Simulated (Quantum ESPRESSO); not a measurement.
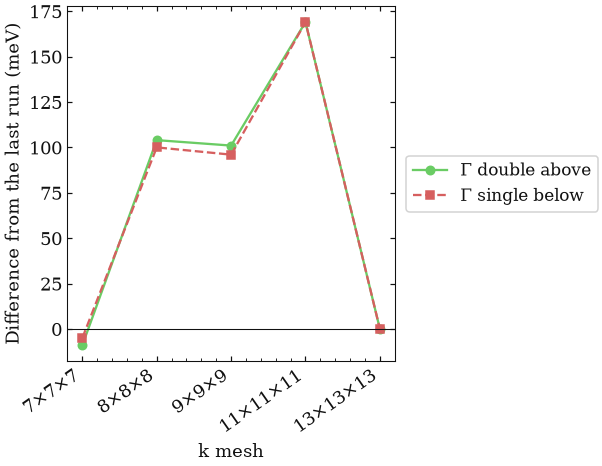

Levels of zincblende HfN, space group F-43m (No. 216), 2 atoms in the primitive cell (cubic a = 4.910 Å), a metal, as the k mesh is raised at fixed smearing. Each is counted from the Fermi level of its run and named by k point, degeneracy (spin aside) and its side in the last run. Method: LDA, PseudoDojo 0.4.1 SR LDA standard, no spin polarisation, no spin-orbit coupling, 1143 eV cutoff, cold smearing of 0.05 eV (Quantum ESPRESSO).

> How do these levels converge with the mesh?

They move together: their mean lies up to 169 meV from that of the last run, and each level follows the mean within 2 meV. So it is mostly the Fermi level that moves: it is fixed by counting states on the mesh. The last step, from 11×11×11 to 13×13×13, still moves them by up to 169 meV.

| k mesh | Γ double above (eV) | Γ single below (eV) |
| --- | --- | --- |
| 7×7×7 | 2.047 | −0.715 |
| 8×8×8 | 2.160 | −0.610 |
| 9×9×9 | 2.157 | −0.614 |
| 11×11×11 | 2.225 | −0.541 |
| 13×13×13 | 2.056 | −0.710 |

Spin-orbit coupling is left out, which matters for Hf. The usual form of HfN is rocksalt.

Run times: 5 timed runs behind this (LDA single point; inputs of 2 atoms) took 7.7 to 32 s of wall time each (median 14 s), on one thread of Intel Xeon 6975P-C (Granite Rapids). Launch command: `OMP_NUM_THREADS=1 pw.x -in pw.in > pw.out`. The hosts were shared, so the times are rough. The version of Quantum ESPRESSO was 7.5.
